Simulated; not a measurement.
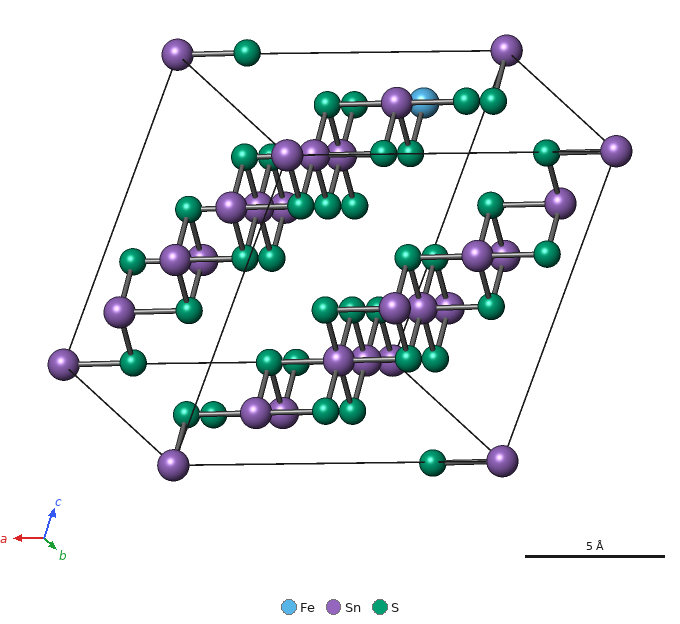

Figure 1. The starting structure (ball-and-stick view of the cell of the calculation, seen at an oblique angle). Near neighbours in the crystal (not all of them lie inside the picture): Fe has 6 S at 2.60 Å; Sn has 6 S at 2.60 Å; S has 1 Fe at 2.60 Å and 2 Sn at 2.60 Å; S has 3 Sn at 2.60 Å.

FeSn15S32: geometry relaxation (part 1 of 4)

- system: FeSn15S32 (defect cell, 48 atoms in the cell)
- method: DFT PBE, scalar-relativistic, plane waves, PAW, spin-polarised

The structure derives from a Materials Project entry. It belongs to a series of runs on one base structure; here: Fe on a Sn site (a), charge +0, atoms relaxed at the host's cell.

## Input file
```yaml
crystal:
  lattice:
    - [9.257812285, -3.2070002489, 6.8276762004]
    - [1.851562457, 9.6210007467, -6.8276762004]
    - [-9.257812285, 3.2070002489, 6.8276762004]
  atoms:
    - { symbol: Fe, position: [0.25, 0.125, 0.875], spin: 4.0 }
    - { symbol: Sn, position: [0.0, 0.0, 0.0] }
    - { symbol: Sn, position: [0.5, 0.0, 0.5] }
    - { symbol: Sn, position: [0.0, 0.25, 0.25] }
    - { symbol: Sn, position: [0.5, 0.25, 0.75] }
    - { symbol: Sn, position: [0.0, 0.5, 0.5] }
    - { symbol: Sn, position: [0.0, 0.75, 0.75] }
    - { symbol: Sn, position: [0.75, 0.125, 0.375] }
    - { symbol: Sn, position: [0.25, 0.375, 0.125] }
    - { symbol: Sn, position: [0.75, 0.375, 0.625] }
    - { symbol: Sn, position: [0.25, 0.625, 0.375] }
    - { symbol: Sn, position: [0.75, 0.625, 0.875] }
    - { symbol: Sn, position: [0.25, 0.875, 0.625] }
    - { symbol: Sn, position: [0.5, 0.5, 0.0] }
    - { symbol: Sn, position: [0.5, 0.75, 0.25] }
    - { symbol: Sn, position: [0.75, 0.875, 0.125] }
    - { symbol: S, position: [0.4415583267, 0.3333333333, 0.1082249934] }
    - { symbol: S, position: [0.1915583267, 0.2083333333, 0.2332249934] }
    - { symbol: S, position: [0.6915583267, 0.2083333333, 0.7332249934] }
    - { symbol: S, position: [0.1915583267, 0.4583333333, 0.4832249934] }
    - { symbol: S, position: [0.6915583267, 0.4583333333, 0.9832249934] }
    - { symbol: S, position: [0.1915583267, 0.7083333333, 0.7332249934] }
    - { symbol: S, position: [0.1915583267, 0.9583333333, 0.9832249934] }
    - { symbol: S, position: [0.9415583267, 0.3333333333, 0.6082249934] }
    - { symbol: S, position: [0.4415583267, 0.5833333333, 0.3582249934] }
    - { symbol: S, position: [0.9415583267, 0.5833333333, 0.8582249934] }
    - { symbol: S, position: [0.4415583267, 0.8333333333, 0.6082249934] }
    - { symbol: S, position: [0.9415583267, 0.8333333333, 0.1082249934] }
    - { symbol: S, position: [0.4415583267, 0.0833333333, 0.8582249934] }
    - { symbol: S, position: [0.6915583267, 0.7083333333, 0.2332249934] }
    - { symbol: S, position: [0.6915583267, 0.9583333333, 0.4832249934] }
    - { symbol: S, position: [0.9415583267, 0.0833333333, 0.3582249934] }
    - { symbol: S, position: [0.8084416733, 0.2916666667, 0.2667750066] }
    - { symbol: S, position: [0.5584416733, 0.1666666667, 0.3917750066] }
    - { symbol: S, position: [0.0584416733, 0.1666666667, 0.8917750066] }
    - { symbol: S, position: [0.5584416733, 0.4166666667, 0.6417750066] }
    - { symbol: S, position: [0.0584416733, 0.4166666667, 0.1417750066] }
    - { symbol: S, position: [0.5584416733, 0.6666666667, 0.8917750066] }
    - { symbol: S, position: [0.5584416733, 0.9166666667, 0.1417750066] }
    - { symbol: S, position: [0.3084416733, 0.2916666667, 0.7667750066] }
    - { symbol: S, position: [0.8084416733, 0.5416666667, 0.5167750066] }
    - { symbol: S, position: [0.3084416733, 0.5416666667, 0.0167750066] }
    - { symbol: S, position: [0.8084416733, 0.7916666667, 0.7667750066] }
    - { symbol: S, position: [0.3084416733, 0.7916666667, 0.2667750066] }
    - { symbol: S, position: [0.8084416733, 0.0416666667, 0.0167750066] }
    - { symbol: S, position: [0.0584416733, 0.6666666667, 0.3917750066] }
    - { symbol: S, position: [0.0584416733, 0.9166666667, 0.6417750066] }
    - { symbol: S, position: [0.3084416733, 0.0416666667, 0.5167750066] }
  host:
    lattice:
      - [3.703124914, 0.0, 0.0]
      - [-1.851562457, 3.2070002489, 0.0]
      - [0.0, 0.0, 6.8276762004]
    atoms:
      - { symbol: Sn, position: [0.0, 0.0, 0.0] }
      - { symbol: S, position: [0.3333333333, 0.6666666667, 0.2164499868] }
      - { symbol: S, position: [0.6666666667, 0.3333333333, 0.7835500132] }
basis:
  ecutwfc: 420
  xc_grid: 2
kpoints:
  mp_grid: { grid: [2, 2, 2], shift: [0.5, 0.5, 0.5] }
hamiltonian:
  xc: pbe
scf:
  occupations: { method: gaussian, width: 0.01 }
output:
  forces: true
  stress: false
  eigenvalues: true
  populations: true
  charged_corrections:
    defect_position: [0.25, 0.125, 0.875]
    epsilon: [[16.6789, 0.0, 0.0], [0.0, 16.6789, 0.0], [0.0, 0.0, 3.6595]]
  write_density: true
  write_potential: true
  elf: true
  volumetric_format: npy
magnetization:
  spin_polarized: true
relax:
  adjacent_minimum: "off"
  f_tol: 0.025
  max_steps: 45
```

Machine: 4 threads of Arm Neoverse V1, 24 GiB of memory available, shared host.

Command:
```bash
dft run input.yaml --threads 4 --pin off --max-ram 6144MiB --backend cpu --events-out ev --progress --plain --runs-dir out
```

## Log
```
Engine: dft, aarch64-unknown-linux-gnu
Pseudopotentials: kind: paw
Pseudopotential: Fe, paw, valence charge 16, recommended cutoff 420 eV (normal), Fe.paw
Pseudopotential: Sn, paw, valence charge 14, recommended cutoff 420 eV (normal), Sn.paw
Pseudopotential: S, paw, valence charge 6, recommended cutoff 420 eV (normal), S.paw
Functional definition: PBE
  parameter kappa = 0.804
  parameter beta = 0.06672455060314922
  exchange = pbe_x(kappa = kappa, mu = beta*pi^2/3)
  correlation = pbe_c(beta = beta)
Crystal: 48 atoms, lattice volume = 1297.359 Å³
Basis set: ecut = 420 eV, 25367 PW (Γ), exchange–correlation on 160×160×160 points (8 copies of the dense FFT grid, shifted against one another)
Bands: 259, of which v1, the nominal top of the filled ones, is band 209 counted from 1 (208 counted from 0)
Symmetry: 4 space group operations
Space group: C2/m (ITA 12), of the structure as read, at distance tolerance 1.1e-4 Å
Magnetic group: BNS 12.58 (UNI 65), of the structure as read, at distance tolerance 1.1e-4 Å
k-points: 4 of 8
Non-local potential: Fe, projectors of the file, l = 0: 3, l = 1: 2, l = 2: 3, l = 3: 1
Non-local potential: Sn, projectors of the file, l = 0: 2, l = 1: 2, l = 2: 2, l = 3: 2
Non-local potential: S, projectors of the file, l = 0: 2, l = 1: 2, l = 2: 2
PAW form: soft (Blöchl's): semilocal exchange-correlation on the pseudo side does not see the compensation charge
PAW one-centre angular grid: Fe, 590 points (default); XC on 64 Gauss nodes
PAW one-centre angular grid: Sn, 590 points (default); XC on 64 Gauss nodes
PAW one-centre angular grid: S, 110 points (default); XC on 64 Gauss nodes
Initial density: superposition of atomic densities (chi_scale 0.1, normalization cell, long waves kept (reshape's long-wave potential 0.09 eV rms))
Starting moments: Σ|m| = 4 μB on 1 of 48 sites
Initial wavefunctions: pseudopotential atomic-orbital guess
Functional: x = pbe(κ = 0.804, μ = 0.2195149727645171), c = pbe(β = 0.06672455060314922)
SCF iter   1: F=—  HF=-123729.392952 eV  |F-HF|=—  |Δ(HF+E_count)|=         —  Δρ=1.57e-2 (↑1.55e-2 ↓1.57e-2)  dr2=1.48e1  dr2_m=5.67e-2  M=4.000 μB ∫|m|=4.347 μB  β_m=0.30  ethr=3.10e-3  ⟨swp⟩=6.0  Hψ=7935  notcnv=0  defer=116
Mixer restart at iter 1: flushing history
preconditioner: auto → Kerker (q_TF=auto, 2.259 Å⁻¹)  [metal: Δε(μ)=0.013 eV  Ē_g=14.677 eV  σ=0.010 eV  W_gap=0.50  n_scr=256 (ndim 8)  ℏωp=20.9 eV  f_vac=0.135  D(μ)=39.01/eV (n_scr^D=280)]
spin=Collinear: Kerker preconditioning applied to the charge; magnetization (m = ρ↑ − ρ↓) channel mixes plain (no charge-response kernel on spin).
SCF iter   2: F=—  HF=-123727.466485 eV  |F-HF|=—  |Δ(HF+E_count)|=    1.93e0  Δρ=1.18e-2 (↑1.16e-2 ↓1.18e-2)  dr2=8.07e0  dr2_m=3.18e-2  M=4.000 μB ∫|m|=4.341 μB  β_m=0.65  ethr=3.10e-3  ⟨swp⟩=1.6  Hψ=2404  notcnv=0  defer=274
SCF iter   3: F=—  HF=-123725.920929 eV  |F-HF|=—  |Δ(HF+E_count)|=         —  Δρ=2.47e-3 (↑2.47e-3 ↓2.26e-3)  dr2=4.76e-1  dr2_m=1.36e-2  M=3.942 μB ∫|m|=4.312 μB  β_m=0.65  ethr=1.93e-3  ⟨swp⟩=2.2  Hψ=2880  notcnv=0  defer=346
Mixer restart at iter 3: flushing history
SCF iter   4: F=—  HF=-123725.938141 eV  |F-HF|=—  |Δ(HF+E_count)|=   1.72e-2  Δρ=1.51e-3 (↑1.24e-3 ↓1.51e-3)  dr2=2.72e-1  dr2_m=4.57e-3  M=3.893 μB ∫|m|=4.269 μB  β_m=0.82  ethr=1.14e-4  ⟨swp⟩=2.6  Hψ=2817  notcnv=0  defer=332
SCF iter   5: F=—  HF=-123726.365809 eV  |F-HF|=—  |Δ(HF+E_count)|=         —  Δρ=1.36e-2 (↑1.30e-2 ↓1.36e-2)  dr2=3.96e-1  dr2_m=1.78e0  M=2.000 μB ∫|m|=3.353 μB  β_m=1.00  ethr=6.51e-5  ⟨swp⟩=2.8  Hψ=3844  notcnv=0  defer=332  κ⁻¹=1.0e0(r=1)
SCF iter   6: F=—  HF=-123726.093588 eV  |F-HF|=—  |Δ(HF+E_count)|=   2.72e-1  Δρ=1.41e-3 (↑1.36e-3 ↓1.41e-3)  dr2=1.03e-1  dr2_m=3.26e-3  M=2.000 μB ∫|m|=3.391 μB  β_m=0.82  ethr=1.20e-5  ⟨swp⟩=4.5  Hψ=5201  notcnv=0  defer=348
preconditioner: auto → Resta (q_TF=auto, 2.259 Å⁻¹)  ε∞=3.0  [insulator: Δε(μ)=0.292 eV  Ē_g=14.904 eV  σ=0.010 eV  W_gap=1.00  n_scr=256 (ndim 8)  ℏωp=20.9 eV  f_vac=0.160  D(μ)=0.00/eV (n_scr^D=0)  ε∞_Penn≈3.0]
spin=Collinear: Resta preconditioning applied to the charge; magnetization (m = ρ↑ − ρ↓) channel mixes plain (no charge-response kernel on spin).
SCF iter   7: F=—  HF=-123726.118965 eV  |F-HF|=—  |Δ(HF+E_count)|=   2.54e-2  Δρ=2.32e-3 (↑2.32e-3 ↓2.02e-3)  dr2=2.37e-1  dr2_m=9.61e-4  M=2.000 μB ∫|m|=3.437 μB  β_m=0.51  ethr=1.20e-5  ⟨swp⟩=4.0  Hψ=4274  notcnv=0  defer=345  recentre
SCF iter   8: F=—  HF=-123726.099727 eV  |F-HF|=—  |Δ(HF+E_count)|=   1.92e-2  Δρ=8.58e-4 (↑8.58e-4 ↓6.80e-4)  dr2=2.69e-2  dr2_m=1.18e-3  M=2.000 μB ∫|m|=3.428 μB  β_m=0.59  ethr=1.20e-5  ⟨swp⟩=3.6  Hψ=4408  notcnv=0  defer=350
SCF iter   9: F=—  HF=-123726.102273 eV  |F-HF|=—  |Δ(HF+E_count)|=         —  Δρ=1.58e-4 (↑1.30e-4 ↓1.58e-4)  dr2=6.52e-4  dr2_m=1.53e-4  M=2.000 μB ∫|m|=3.469 μB  β_m=0.59  ethr=6.45e-6  ⟨swp⟩=2.5  Hψ=3816  notcnv=0  defer=350
SCF iter  10: F=—  HF=-123726.102588 eV  |F-HF|=—  |Δ(HF+E_count)|=   3.15e-4  Δρ=9.35e-5 (↑4.91e-5 ↓9.35e-5)  dr2=1.33e-4  dr2_m=4.39e-5  M=2.000 μB ∫|m|=3.481 μB  β_m=0.79  ethr=1.56e-7  ⟨swp⟩=2.0  Hψ=3747  notcnv=0  defer=350
SCF iter  11: F=—  HF=-123726.102691 eV  |F-HF|=—  |Δ(HF+E_count)|=   1.03e-4  Δρ=4.10e-5 (↑3.07e-5 ↓4.10e-5)  dr2=6.88e-5  dr2_m=9.42e-6  M=2.000 μB ∫|m|=3.488 μB  β_m=0.78  ethr=3.19e-8  ⟨swp⟩=2.0  Hψ=3747  notcnv=0  defer=350
SCF iter  12: F=—  HF=-123726.102697 eV  |F-HF|=—  |Δ(HF+E_count)|=   5.41e-6  Δρ=2.12e-5 (↑2.12e-5 ↓1.29e-5)  dr2=1.85e-5  dr2_m=3.66e-7  M=2.000 μB ∫|m|=3.491 μB  β_m=0.72  ethr=1.65e-8  ⟨swp⟩=2.0  Hψ=3284  notcnv=0  defer=350
SCF iter  13: F=—  HF=-123726.102701 eV  |F-HF|=—  |Δ(HF+E_count)|=   3.98e-6  Δρ=9.27e-6 (↑9.27e-6 ↓6.12e-6)  dr2=3.96e-6  dr2_m=4.53e-8  M=2.000 μB ∫|m|=3.491 μB  β_m=0.86  ethr=4.42e-9  ⟨swp⟩=2.0  Hψ=2652  notcnv=0  defer=350
SCF iter  14: F=-123726.102701 eV  HF=-123726.102702 eV  |F-HF|=7.74e-7  |Δ(HF+E_count)|=   8.96e-7  Δρ=2.55e-6 (↑2.33e-6 ↓2.55e-6)  dr2=9.39e-7  dr2_m=4.32e-9  M=2.000 μB ∫|m|=3.491 μB  ethr=9.47e-10  ⟨swp⟩=17.6  Hψ=20629  notcnv=0
SCF 1 converged in 14 iterations: F = -123726.102701 eV  dr2 = 9.39e-7
  greatest PAW one-centre occupation: 1.001 electrons in one spin orbital (limit 2), on the Fe atom at site 0 (counted from 0), in its partial waves of l = 1
relax step   1: F+E_penalty+E_count = -123726.10270093 eV  Δ(F+E_penalty+E_count) = +0.000e0 eV  max|allowed force component| = 9.697e-1 eV/Å  Δτ_max = 0.0000 Å  (14 SCF iters, dr2 threshold 1.56e-5 eV, accepted)
Initial density: handed on by an earlier stage of this run
Starting moments: Σ|m| = 4 μB on 1 of 48 sites; this step starts from the density that it was given
Initial wavefunctions: those handed on with the density
iter 1 solved again at ethr=5.88e-5 eV; its pass at ethr=3.10e-3 eV (dr2=2.46e-1 eV) is discarded
SCF iter   1: F=—  HF=-123727.147331 eV  |F-HF|=—  |Δ(HF+E_count)|=         —  Δρ=5.82e-3 (↑5.82e-3 ↓3.02e-3)  dr2=2.53e-1  dr2_m=1.66e-1  M=2.000 μB ∫|m|=3.087 μB  β_m=0.30  ethr=5.88e-5  ⟨swp⟩=2.0  Hψ=8667  notcnv=0  defer=338
preconditioner: auto → Resta (q_TF=auto, 2.259 Å⁻¹)  ε∞=3.0  [insulator: Δε(μ)=0.270 eV  Ē_g=14.938 eV  σ=0.010 eV  W_gap=1.00  n_scr=256 (ndim 8)  ℏωp=20.9 eV  f_vac=0.168  D(μ)=0.00/eV (n_scr^D=0)  ε∞_Penn≈3.0]
spin=Collinear: Resta preconditioning applied to the charge; magnetization (m = ρ↑ − ρ↓) channel mixes plain (no charge-response kernel on spin).
SCF iter   2: F=—  HF=-123727.088293 eV  |F-HF|=—  |Δ(HF+E_count)|=   5.90e-2  Δρ=3.10e-3 (↑3.10e-3 ↓2.64e-3)  dr2=7.78e-2  dr2_m=7.45e-2  M=2.000 μB ∫|m|=3.077 μB  β_m=0.49  ethr=5.88e-5  ⟨swp⟩=2.5  Hψ=3821  notcnv=0  defer=343
SCF iter   3: F=—  HF=-123727.120679 eV  |F-HF|=—  |Δ(HF+E_count)|=   3.24e-2  Δρ=1.68e-3 (↑1.68e-3 ↓1.20e-3)  dr2=1.38e-2  dr2_m=2.08e-2  M=2.000 μB ∫|m|=3.012 μB  β_m=0.59  ethr=1.86e-5  ⟨swp⟩=3.0  Hψ=3447  notcnv=0  defer=342
SCF iter   4: F=—  HF=-123727.129050 eV  |F-HF|=—  |Δ(HF+E_count)|=   8.37e-3  Δρ=3.88e-4 (↑1.72e-4 ↓3.88e-4)  dr2=2.96e-3  dr2_m=5.57e-4  M=2.000 μB ∫|m|=2.962 μB  β_m=0.79  ethr=3.31e-6  ⟨swp⟩=2.5  Hψ=4003  notcnv=0  defer=342
SCF iter   5: F=—  HF=-123727.130867 eV  |F-HF|=—  |Δ(HF+E_count)|=   1.82e-3  Δρ=9.83e-5 (↑9.83e-5 ↓5.77e-5)  dr2=2.59e-4  dr2_m=2.30e-5  M=2.000 μB ∫|m|=2.941 μB  β_m=0.81  ethr=7.08e-7  ⟨swp⟩=3.0  Hψ=4405  notcnv=0  defer=342
SCF iter   6: F=—  HF=-123727.130886 eV  |F-HF|=—  |Δ(HF+E_count)|=   1.92e-5  Δρ=5.55e-5 (↑5.55e-5 ↓2.33e-5)  dr2=5.26e-5  dr2_m=7.00e-6  M=2.000 μB ∫|m|=2.940 μB  β_m=0.85  ethr=6.19e-8  ⟨swp⟩=2.0  Hψ=3376  notcnv=0  defer=342
SCF iter   7: F=-123727.130860 eV  HF=-123727.130879 eV  |F-HF|=1.96e-5  |Δ(HF+E_count)|=   6.70e-6  Δρ=2.02e-5 (↑2.02e-5 ↓1.76e-5)  dr2=2.14e-5  dr2_m=8.64e-8  M=2.000 μB ∫|m|=2.941 μB  ethr=1.26e-8  ⟨swp⟩=22.5  Hψ=21622  notcnv=0
SCF 2 converged in 7 iterations: F = -123727.130860 eV  dr2 = 2.14e-5
[... from here on the iterations of each SCF are left out, up to the last one ...]
relax step   2: F+E_penalty+E_count = -123727.13085967 eV  Δ(F+E_penalty+E_count) = -1.028e0 eV  max|allowed force component| = 3.927e-1 eV/Å  Δτ_max = 0.1969 Å  (7 SCF iters, dr2 threshold 5.88e-5 eV, accepted)
[... from here on the SCF iterations and repeated set-up lines of each step are left out, up to the last step ...]
SCF 3 converged in 9 iterations: F = -123727.146979 eV  dr2 = 8.56e-7
relax step   3: F+E_penalty+E_count = -123727.14697864 eV  Δ(F+E_penalty+E_count) = -1.612e-2 eV  max|allowed force component| = 1.857e-1 eV/Å  Δτ_max = 0.1113 Å  (9 SCF iters, dr2 threshold 9.64e-6 eV, accepted)
SCF 4 converged in 8 iterations: F = -123727.216773 eV  dr2 = 8.13e-7
relax step   4: F+E_penalty+E_count = -123727.21677298 eV  Δ(F+E_penalty+E_count) = -6.979e-2 eV  max|allowed force component| = 4.728e-2 eV/Å  Δτ_max = 0.0515 Å  (8 SCF iters, dr2 threshold 5.66e-6 eV, accepted)
SCF iter   1: F=—  HF=-123727.219717 eV  |F-HF|=—  |Δ(HF+E_count)|=         —  Δρ=2.40e-4 (↑2.40e-4 ↓1.93e-4)  dr2=1.71e-3  dr2_m=7.92e-5  M=2.000 μB ∫|m|=2.837 μB  β_m=0.65  ethr=3.06e-6  ⟨swp⟩=4.0  Hψ=5236  notcnv=0  defer=339
preconditioner: auto → Resta (q_TF=auto, 2.259 Å⁻¹)  ε∞=3.0  [insulator: Δε(μ)=0.194 eV  Ē_g=14.923 eV  σ=0.010 eV  W_gap=1.00  n_scr=256 (ndim 8)  ℏωp=20.9 eV  f_vac=0.168  D(μ)=0.00/eV (n_scr^D=0)  ε∞_Penn≈3.0]
spin=Collinear: Resta preconditioning applied to the charge; magnetization (m = ρ↑ − ρ↓) channel mixes plain (no charge-response kernel on spin).
SCF iter   2: F=—  HF=-123727.219872 eV  |F-HF|=—  |Δ(HF+E_count)|=   1.55e-4  Δρ=1.01e-4 (↑1.01e-4 ↓9.89e-5)  dr2=4.03e-4  dr2_m=1.93e-6  M=2.000 μB ∫|m|=2.836 μB  β_m=0.50  ethr=4.08e-7  ⟨swp⟩=2.0  Hψ=4109  notcnv=0  defer=342
SCF iter   3: F=—  HF=-123727.219900 eV  |F-HF|=—  |Δ(HF+E_count)|=   2.75e-5  Δρ=6.35e-5 (↑6.35e-5 ↓4.98e-5)  dr2=8.90e-5  dr2_m=1.17e-5  M=2.000 μB ∫|m|=2.837 μB  β_m=0.55  ethr=9.63e-8  ⟨swp⟩=2.0  Hψ=3794  notcnv=0  defer=339
SCF iter   4: F=—  HF=-123727.219900 eV  |F-HF|=—  |Δ(HF+E_count)|=   8.35e-7  Δρ=2.58e-5 (↑8.43e-6 ↓2.58e-5)  dr2=1.66e-5  dr2_m=1.57e-6  M=2.000 μB ∫|m|=2.838 μB  β_m=0.65  ethr=2.13e-8  ⟨swp⟩=2.0  Hψ=3744  notcnv=0  defer=339
SCF iter   5: F=—  HF=-123727.219913 eV  |F-HF|=—  |Δ(HF+E_count)|=   1.21e-5  Δρ=1.28e-5 (↑1.28e-5 ↓1.15e-5)  dr2=1.90e-6  dr2_m=1.38e-6  M=2.000 μB ∫|m|=2.838 μB  β_m=0.82  ethr=3.98e-9  ⟨swp⟩=2.9  Hψ=3751  notcnv=0  defer=339
SCF iter   6: F=—  HF=-123727.219915 eV  |F-HF|=—  |Δ(HF+E_count)|=   2.19e-6  Δρ=5.48e-6 (↑5.19e-6 ↓5.48e-6)  dr2=1.82e-6  dr2_m=2.11e-7  M=2.000 μB ∫|m|=2.839 μB  β_m=0.80  ethr=4.56e-10  ⟨swp⟩=3.0  Hψ=4166  notcnv=0  defer=339
SCF iter   7: F=—  HF=-123727.219915 eV  |F-HF|=—  |Δ(HF+E_count)|=   2.83e-7  Δρ=3.78e-6 (↑3.78e-6 ↓1.64e-6)  dr2=3.23e-7  dr2_m=1.71e-8  M=2.000 μB ∫|m|=2.839 μB  β_m=0.81  ethr=4.35e-10  ⟨swp⟩=2.0  Hψ=3744  notcnv=0  defer=339
SCF iter   8: F=—  HF=-123727.219915 eV  |F-HF|=—  |Δ(HF+E_count)|=   1.79e-8  Δρ=1.00e-6 (↑1.00e-6 ↓5.19e-7)  dr2=3.78e-8  dr2_m=1.19e-9  M=2.000 μB ∫|m|=2.839 μB  β_m=0.73  ethr=7.73e-11  ⟨swp⟩=2.0  Hψ=3744  notcnv=0  defer=339
SCF iter   9: F=-123727.219915 eV  HF=-123727.219915 eV  |F-HF|=3.57e-8  |Δ(HF+E_count)|=   1.06e-9  Δρ=8.89e-7 (↑5.60e-7 ↓8.89e-7)  dr2=3.68e-8  dr2_m=4.45e-10  M=2.000 μB ∫|m|=2.839 μB  ethr=9.04e-12  ⟨swp⟩=12.0  Hψ=13980  notcnv=0
SCF 5 converged in 9 iterations: F = -123727.219915 eV  dr2 = 3.68e-8
relax step   5: F+E_penalty+E_count = -123727.21991452 eV  Δ(F+E_penalty+E_count) = -3.142e-3 eV  max|allowed force component| = 1.240e-2 eV/Å  Δτ_max = 0.0071 Å  (9 SCF iters, accepted)
```

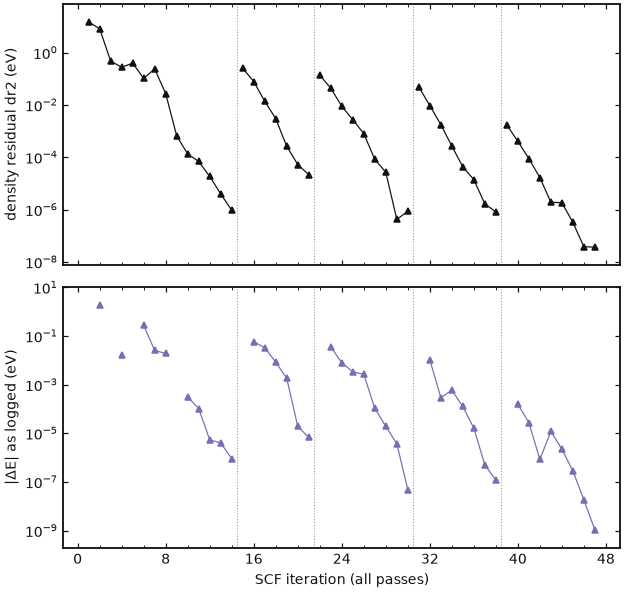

Figure 2. Convergence of the self-consistent field: density residual dr2 and size of the energy change against the SCF iteration. The dotted lines part the SCF passes of the relaxation: geometry steps, rejected trials and re-solves on a re-selected basis. The 5 passes take 7 to 14 iterations each, 47 in all.
